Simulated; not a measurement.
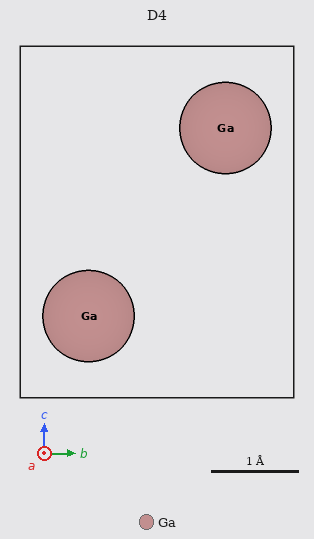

A crystal of Ga (set up in P2_1/m), relaxed (cell and atoms) with several dispersion corrections. The picture shows the result with D4. Style: ball-and-stick. Shown: the cell of the calculation, along the a axis.

Computed with an electronic-structure code: PBE, built-in PAW. (plane-wave cutoff 420 eV; k-point mesh 10 × 8 × 7; occupations fermi-dirac; smearing width 0.05 eV; no spin polarisation; cell and atoms relaxed; force threshold 0.01 eV/Å)

```json
{"dispersion correction": "D4", "volume (Å³/atom)": "17.836", "a (Å)": "2.765", "b (Å)": "3.171", "c (Å)": "4.319"}
{"dispersion correction": "D3(BJ)", "volume (Å³/atom)": "?", "a (Å)": "?", "b (Å)": "?", "c (Å)": "?"}
{"dispersion correction": "none", "volume (Å³/atom)": "19.207", "a (Å)": "2.847", "b (Å)": "3.271", "c (Å)": "4.384"}
{"dispersion correction": "D3(BJ)-ATM", "volume (Å³/atom)": "18.341", "a (Å)": "2.793", "b (Å)": "3.214", "c (Å)": "4.338"}
```

Q: Fill in the missing row.

A: With D3(BJ) the volume falls between D4 (17.836) and D3(BJ)-ATM (18.341). The calculation gives 18.242 Å³/atom (a = 2.787 Å, b = 3.205 Å, c = 4.336 Å). In order of volume: D4 < D3(BJ) < D3(BJ)-ATM < none; the spread is 7.7 %.

Whether another phase lies lower wasn't checked.

Cost: 4 timed runs behind this (inputs of 2 atoms) took 37 to 60 s of wall time each, on 2 threads of Arm Neoverse N1. For example: PBE cell relaxation, 37 s; PBE+D3(BJ) cell relaxation, 44 s; PBE+D4 cell relaxation, 60 s. Each time covers all that its run computed. The hosts were shared, and the program was a development build.
